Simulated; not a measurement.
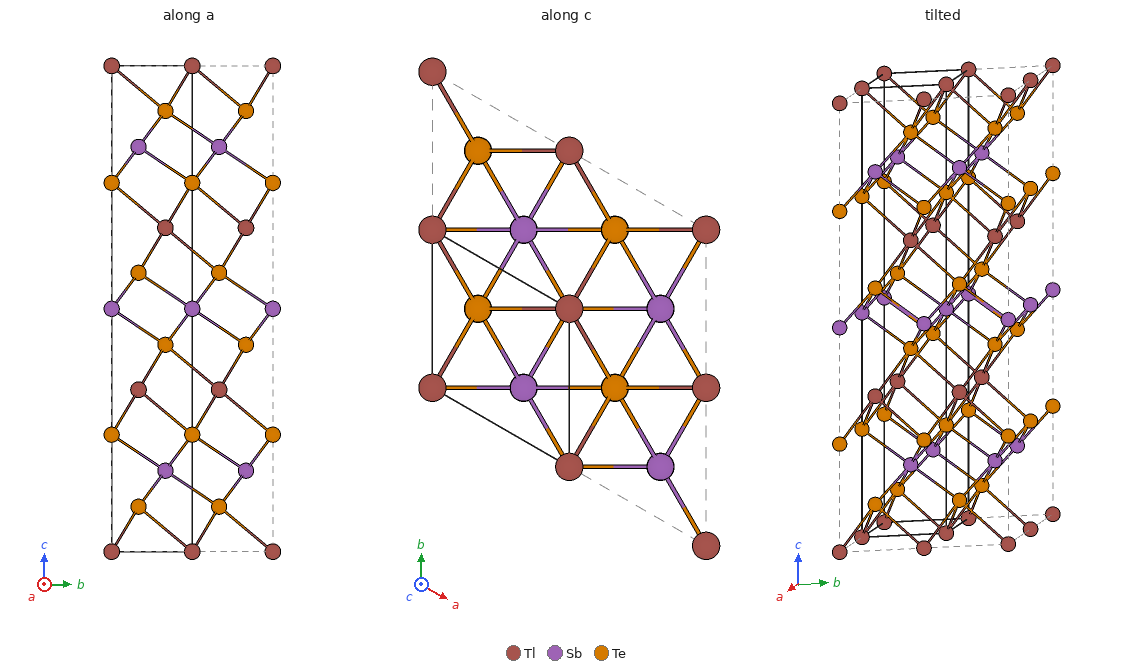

Structure drawing (ball-and-stick), viewed along the a axis, along the c axis and slightly off an axis. The solid frame is a single conventional unit cell within a 2×2×1 block. Cell: a = 4.378 Å, b = 4.378 Å, c = 22.855 Å, α = 90.00°, β = 90.00°, γ = 120.00°.

Give a description of the structure.

It has the composition TlSbTe2. The atoms follow space group R-3m (No. 166); the Bravais lattice is rhombohedral (trigonal R). Structure type: α-NaFeO₂ type. Atoms per cell: 12 (3 Tl, 3 Sb, 6 Te). Each Tl has six Te in a distorted octahedral arrangement at about 3.3 Å. Sb is linked to six Te in an octahedral arrangement at about 3.0 Å. The coordination shell of Te holds three Tl and three Sb in a distorted octahedral arrangement (about 3.3 Å to Tl, 3.0 Å to Sb). The bonds build a three-dimensional framework.

Its origin is a structure based on an entry of the Crystallography Open Database. Earlier steps of the study may have refined or changed the cell and positions. It went into a calculation with the program.

Run time: the PBE single point with spin-orbit coupling behind this (4 atoms in its input) took 2.8 min on 8 threads of Arm Neoverse V2, with a peak memory of 2.9 GiB. The host was shared with other jobs. The program was a development build.
